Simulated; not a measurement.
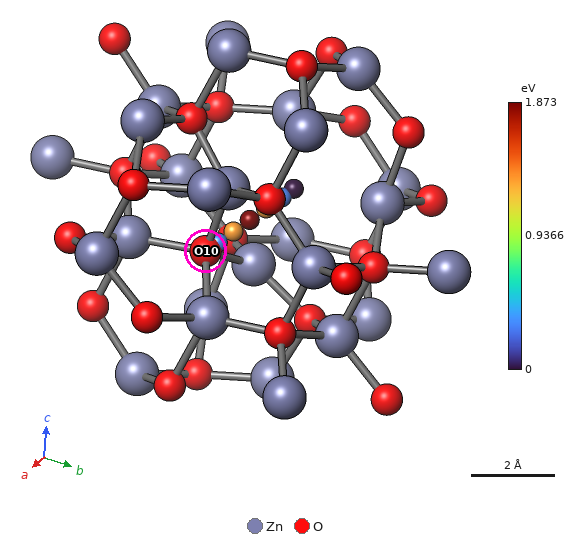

A nudged-elastic-band calculation for a defect cell of composition Zn8O7 (cell charge +2) with an O vacancy (15 atoms in the cell). Images are numbered from 0 (start) to 6 (end). The start is drawn whole; smaller spheres mark the moving atoms (O) in the later images, joined by lines and coloured by the energy of the image relative to the start. The picture is a ball-and-stick view of the atoms within 5.5 Å of the middle of the path, seen slightly off an axis. The moving atom is ringed, with any periodic copies. Bonds to atoms that aren't drawn are left out.

These are results of DFT PBE, scalar-relativistic, plane waves, PAW, not measurements.

Input
```yaml
crystal:
  lattice:
    - [5.6084659105, 0.0, -3.2791201819]
    - [-5.6084659105, 0.0, -3.2791201819]
    - [0.0, 5.6084659105, 3.2791201819]
  atoms:
    - { symbol: Zn, position: [0.4318917068, 0.2423223533, 0.1742140601] }
    - { symbol: Zn, position: [0.9511008676, 0.7163596566, 0.1674605242] }
    - { symbol: Zn, position: [0.0681082932, 0.2423223533, 0.8104306466] }
    - { symbol: Zn, position: [0.5488991324, 0.7163596566, 0.765258789] }
    - { symbol: Zn, position: [0.0354068267, 0.374134856, 0.3387280294] }
    - { symbol: Zn, position: [0.4645931733, 0.8033212027, 0.3387280294] }
    - { symbol: Zn, position: [0.0015738845, 0.690994447, 0.6894205626] }
    - { symbol: Zn, position: [0.4984261155, 0.1878466781, 0.6894205626] }
    - { symbol: O, position: [0.25, 0.427212706, 0.177212706] }
    - { symbol: O, position: [0.75, 0.58137211, 0.83137211] }
    - { symbol: O, position: [0.25, 0.0702657023, 0.8202657023] }
    - { symbol: O, position: [0.178392683, 0.5017938307, 0.684557064] }
    - { symbol: O, position: [0.6827632333, 0.006164381, 0.684557064] }
    - { symbol: O, position: [0.8172367667, 0.5017938307, 0.3234011477] }
    - { symbol: O, position: [0.321607317, 0.006164381, 0.3234011477] }
total_charge: 2
basis:
  ecutwfc: 420
kpoints:
  mp_grid: { grid: [4, 4, 4] }
hamiltonian:
  xc: pbe
scf:
  occupations: { method: gaussian, width: 0.05 }
output:
  forces: true
neb:
  images: 5
  f_tol: 0.05
  max_iterations: 60
  order_check: false
  final_atoms:
    - { symbol: Zn, position: [0.4318917062, 0.2576776448, 0.189569351] }
    - { symbol: Zn, position: [0.9511008648, 0.7836403389, 0.2347412037] }
    - { symbol: Zn, position: [0.0681082938, 0.2576776448, 0.8257859386] }
    - { symbol: Zn, position: [0.5488991352, 0.7836403389, 0.8325394741] }
    - { symbol: Zn, position: [0.0015738888, 0.3121533266, 0.3105794378] }
    - { symbol: Zn, position: [0.4984261112, 0.809005549, 0.3105794378] }
    - { symbol: Zn, position: [0.0354068282, 0.6966788001, 0.6612719718] }
    - { symbol: Zn, position: [0.4645931718, 0.1258651436, 0.6612719718] }
    - { symbol: O, position: [0.25, 0.4297342974, 0.1797342974] }
    - { symbol: O, position: [0.75, 0.9186278936, 1.1686278936] }
    - { symbol: O, position: [0.25, 0.0727872943, 0.8227872943] }
    - { symbol: O, position: [0.1783926817, 0.493835618, 0.676598855] }
    - { symbol: O, position: [0.682763237, -0.0017938267, 0.676598855] }
    - { symbol: O, position: [0.817236763, 0.493835618, 0.3154429363] }
    - { symbol: O, position: [0.3216073183, -0.0017938267, 0.3154429363] }
  climbing: false
```

Command:
```bash
dft run input.yaml --threads 4 --pin off --max-ram 9216MiB --backend cpu --events-out ev --progress --plain --runs-dir out
```

> What moves, how far, and at what cost in energy?

It is a vacancy jump: a nearby atom moves into the empty site and leaves its own site empty. An O atom travels furthest, 2.67 Å from end to end, along [0 1 1], on a straight line. At the highest image its nearest neighbour (Zn) is 1.81 Å away, against 1.92 Å at the start, and the surrounding atoms stand up to 0.21 Å off the mean of their end positions. The barrier is about 1.87 eV in both directions, with image 3 at the top; the ends have the same energy. The band converged in 5 iterations. The largest component of the band force went from 4.5 to 0.041 eV/Å. No image climbed, so unless symmetry puts the highest image on the saddle point, the true maximum along this path can be higher.

Limits of the set-up: the periodic images lie only 6.5 Å apart, so the values are limited by the cell's size; the cell is charged, on a uniform background, and energies carry no finite-size correction.

The PBE path search behind this (15 atoms in its input) took 5.8 min on 4 threads (processor not recorded). The program was a development build.
